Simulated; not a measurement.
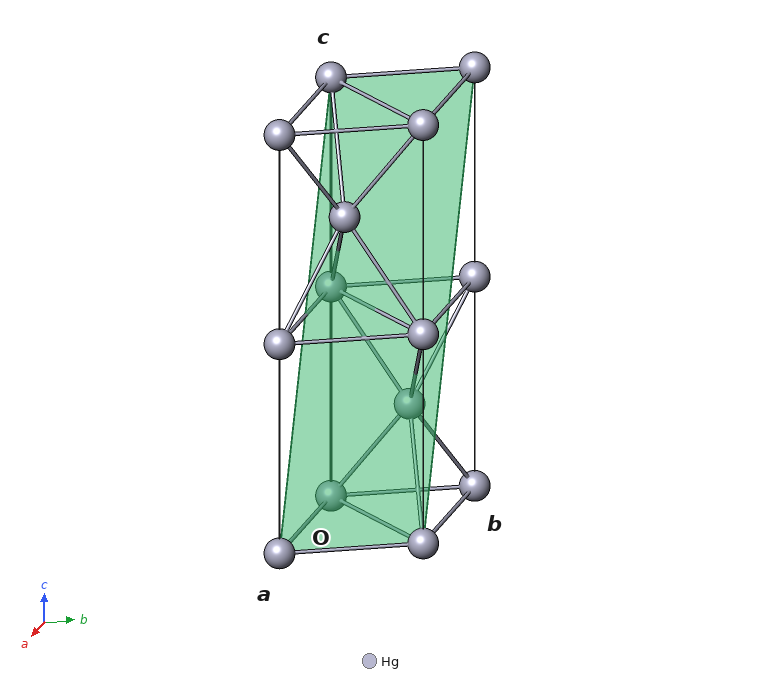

Every member of one family of equally spaced planes, hx + ky + lz = a whole number, that cuts the unit cell is shaded (one member passes through the origin O, touching the cell only at an edge or corner). Crystal: Hg, the geometry relaxed with DFT PBE+D3(BJ), scalar-relativistic, plane waves, PAW. The drawing is computed from the coordinates (standard cell, symmetry found to 0.002 Å).

a = 3.337 Å, b = 3.337 Å, c = 10.588 Å, α = 90.00°, β = 90.00°, γ = 120.00°.

**Index the planes.**

(1 0 1), in four indices (1 0 −1 1); the opposite sign names the same planes. The member next to the origin meets the axes a at 1, b never, c at 1.

**What is the spacing?**

d = 2.788 Å.

**Which atoms of the cell lie in these planes (within 0.03 Å)?**

1 of the 4 Hg.

**The space group is No. 194, P6₃/mmc. How many reflections hkl are equivalent to this one (itself included), and does it occur?**

12 reflections are equivalent in the Laue class 6/mmm. The space group allows the reflection.

Time and hardware: a run of the PBE+D3(BJ) cell relaxation behind this (4 atoms in its input) took 95 s of wall time on one thread of Intel Xeon 6975P-C (Granite Rapids). The host was shared, so the time is rough. The program was a development build.
